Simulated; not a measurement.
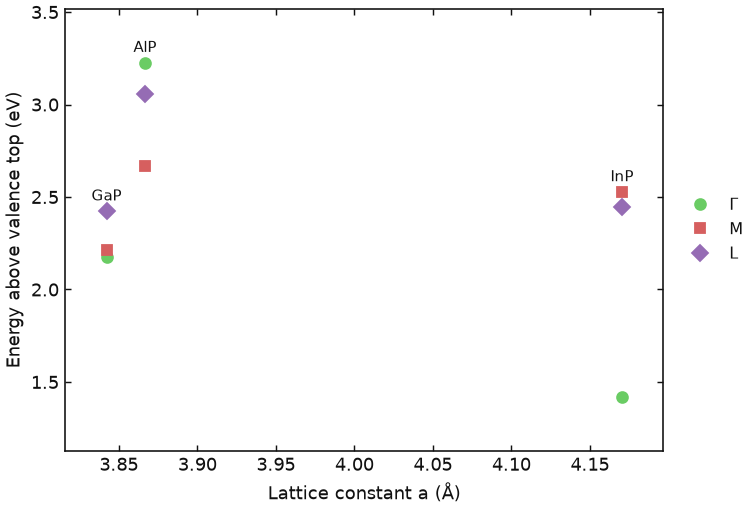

Lowest conduction level at each named k point, counted from the valence-band top at Γ, for three wurtzite crystals against the lattice constant, each in a cell relaxed with r2SCAN. All by the program with HSE06, without spin-orbit coupling, no moments; potentials: built-in PAW set.

Question: How does the value at Γ change from Al to In?

Answer: AlP 3.23, GaP 2.18 and InP 1.42 eV: it falls at each step to the heavier element.

| compound | a (Å) | k mesh | Γ (eV) | M (eV) | L (eV) |
| --- | --- | --- | --- | --- | --- |
| GaP | 3.842 | 6×6×4 | 2.18 | 2.22 | 2.42 |
| AlP | 3.867 | 6×6×4 | 3.23 | 2.67 | 3.06 |
| InP | 4.170 | 6×6×4 | 1.42 | 2.53 | 2.45 |

The PAW data sets were made with another functional. GaP and AlP: the k mesh is thin for exact exchange. The usual form of GaP is zincblende. The usual form of AlP is zincblende. InP: spin-orbit coupling is left out, which matters for In. The usual form of InP is zincblende.

Run times: 3 timed runs behind this (HSE06 single point; inputs of 4 atoms) took 37 to 90 s of wall time each, on 2 to 4 threads of various AMD EPYC and Arm Neoverse processors. The hosts were shared with other jobs. The program was a development build.
